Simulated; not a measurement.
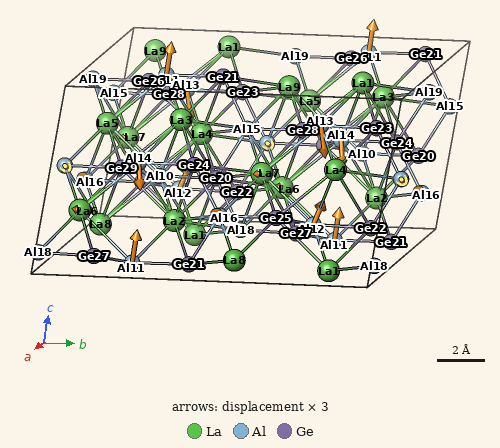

A relaxation of a defect cell of composition La$_{9}$Al$_{10}$Ge$_{10}$. The starting structure is drawn; orange arrows show the displacements, 3 times their true length.

The picture is a ball-and-stick view of the larger cell on standard axes (2 times the calculation's cell) (origin shifted), seen slightly off an axis.

Atoms near the defect were shaken at random by about 0.03 Å in each direction, so part of the fall in energy undoes that.

Computed with DFT r2SCAN, scalar-relativistic, plane waves, PAW. Settings: plane-wave cutoff 500 eV; k-point mesh 3 × 3 × 3; occupations gaussian; smearing width 0.05 eV; no spin polarisation; atoms relaxed in a fixed cell; force threshold 0.03 eV/Å; at most 40 steps.

> Which element moves most?

Aluminium: up to 0.51 Å, against 0.13 Å for lanthanum.

> What did the optimiser do to the structure, and how much energy did it gain?

Over 8 geometry steps the energy falls by 0.410 eV per cell of the calculation. Largest force component: 0.65 eV/Å at the start, 0.0071 eV/Å at the end. The largest move is that of an Al atom, 0.51 Å roughly along [1 0 2]. Largest moves by element: Al 0.51 Å, La 0.13 Å, Ge 0.09 Å. The cell stays as it was. Near-neighbour distances that change, for instance: Al–La 3.309 → 3.674 Å, Al–La 3.321 → 3.664 Å, Al–La 3.370 → 3.708 Å, Al–La 3.353 → 3.664 Å.

Timing: the r2SCAN relaxation behind this (29 atoms in its input) needed 14 min (wall time) on 8 threads of Arm Neoverse V1, with a peak memory of 6.3 GiB. Command: `dft run input.yaml --threads 8 --pin off --max-ram 14336MiB --backend cpu --events-out ev --progress --plain --runs-dir out`. The host was shared, and the program was a development build.
